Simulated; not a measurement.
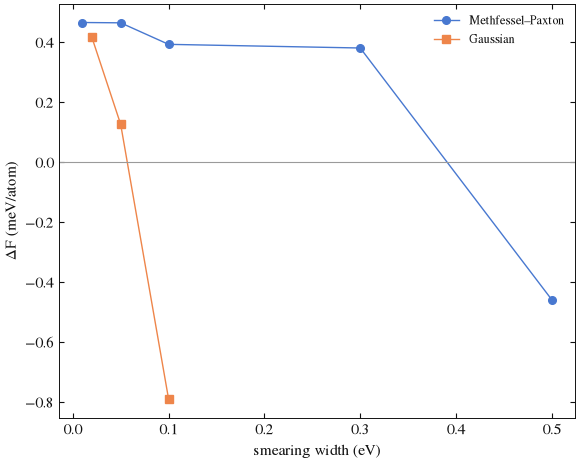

Free energy against smearing width for several smearing schemes.
System: AlNi (Cmmm, 2 atoms in the cell).
Method: DFT r2SCAN, scalar-relativistic, plane waves, PAW; cutoff 500 eV, 16×16×14 k-mesh, no spin polarisation.
ΔF is counted from the tetrahedron result.

### How far does each scheme shift the free energy at its largest width?

Methfessel–Paxton smearing: within 1 meV/atom of zero at 0.5 eV. Gaussian smearing: within 1 meV/atom of zero at 0.1 eV. The width hardly matters here: ΔF stays within 1 meV/atom.

Cost: 9 timed runs behind this (r2SCAN single point; inputs of 2 atoms) took 31 to 37 s of wall time each (median 36 s), on one thread of Arm Neoverse V1. The hosts were shared, and the program was a development build.
